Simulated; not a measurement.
# ZrS (interface cell): what the fields show

Input

```
crystal:
  lattice:
    - [3.6971220906, 0.0, 0.0]
    - [0.0, 5.2285202022, 0.0]
    - [0.0, 0.0, 16.4955928379]
  atoms:
    - { symbol: Zr, position: [0.0, 0.0, 0.0248637043] }
    - { symbol: Zr, position: [0.5, 0.5, 0.1354360979] }
    - { symbol: S, position: [0.0, 0.5, 0.0221155596] }
    - { symbol: S, position: [0.5, 0.0, 0.1282658527] }
    - { symbol: Zr, position: [1.0, 0.0, 0.2395639021] }
    - { symbol: Zr, position: [0.5, 0.5, 0.3501362957] }
    - { symbol: S, position: [1.0, 0.5, 0.2467341473] }
    - { symbol: S, position: [0.5, 0.0, 0.3528844404] }
    - { symbol: S, position: [1.0, 0.0, 0.5221155596] }
    - { symbol: S, position: [0.5, 0.5, 0.6282658527] }
    - { symbol: Zr, position: [1.0, 0.5, 0.5248637043] }
    - { symbol: Zr, position: [0.5, 0.0, 0.6354360979] }
    - { symbol: S, position: [1.0, 0.0, 0.7467341473] }
    - { symbol: S, position: [0.5, 0.5, 0.8528844404] }
    - { symbol: Zr, position: [1.0, 0.5, 0.7395639021] }
    - { symbol: Zr, position: [0.5, 0.0, 0.8501362957] }
basis:
  ecutwfc: 420
kpoints:
  mp_grid: { grid: [16, 12, 6] }
hamiltonian:
  xc: pbe
scf:
  occupations: { method: gaussian, width: 0.1 }
output:
  forces: true
  stress: true
  eigenvalues: true
  write_density: true
  write_potential: true
  elf: true
  volumetric_format: npy
```

Launched as:

```sh
dft run input.yaml --threads 2 --pin off --max-ram 5120MiB --backend cpu --events-out ev --progress --plain --runs-dir out
```

Method: DFT PBE, scalar-relativistic, plane waves, PAW.

Core electrons are frozen (PAW), and the valence fields are smoothed inside the atomic spheres.

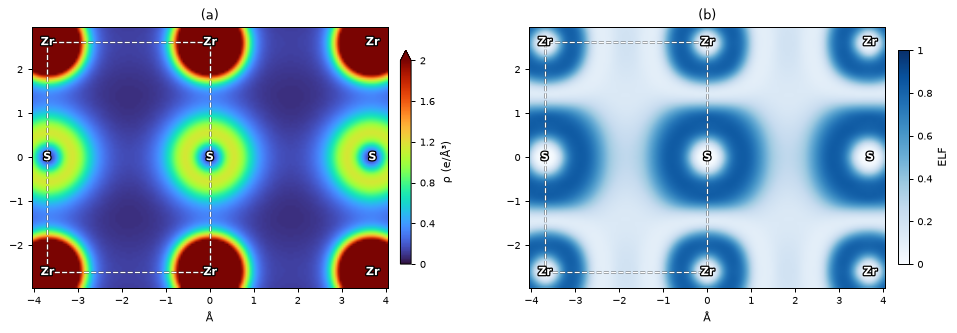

Figure 1. (a) valence charge density (pseudo); (b) ELF on the (001) plane of the calculation cell.

### Interpret the plot.

The section cuts through Zr and S sites. Zr–S (2.62 Å): the density is about 0.34 e/Å³ at the midpoint; the ELF peaks at about 0.80 in the valence shell of S, 0.9 Å from its nucleus, and is about 0.25 at the midpoint: no shared electron pair shows on this line. Between the atoms the lowest density in this plane is 0.08 e/Å³. The features right at Zr lie inside the PAW spheres, where the map follows smoothed inner orbitals and isn't to be read closely.

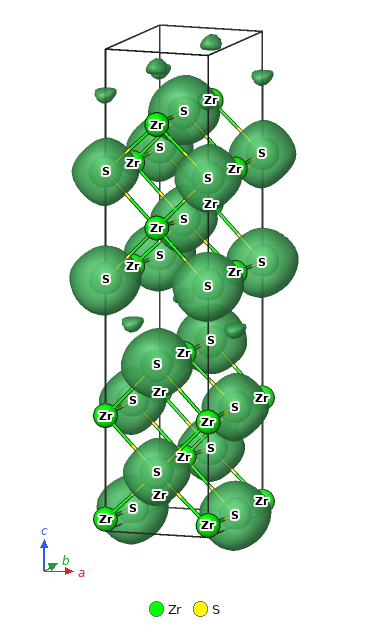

Figure 2. Isosurface of the ELF at 0.7 (green), seen slightly off an axis. Only the valence region is drawn (cores and ρ < 0.01 e/Å³ removed). Sticks mark near contacts.

### Identify the bonds, lone pairs and shells in this picture.

The ELF exceeds this value in eight regions wrapped around S (the valence shell of each) and four pockets between the atoms, centred on no nucleus (multi-centre or interstitial), counted in one cell of 16 atoms. Any copies at cell faces, edges or corners count once. Along the contacts the grid gives the following. Zr–S (2.52 Å): the ELF peaks at about 0.80 in the valence shell of S, 0.8 Å from its nucleus, and is about 0.30 at the midpoint; no shared electron pair shows on this line. Zr–S (2.61 Å): the ELF peaks at about 0.80 in the valence shell of S, 0.8 Å from its nucleus, and is about 0.20 at the midpoint (no shared electron pair shows on this line).

### Does the calculation give a band gap?

It has no gap at the Fermi level at this level of theory.

The PBE single point behind this (16 atoms in its input) needed 4.1 min of wall time on 2 threads of AMD EPYC 7R43 (Zen 3), with a peak memory of 4 GiB. The host was shared with other jobs. The program was a development build.
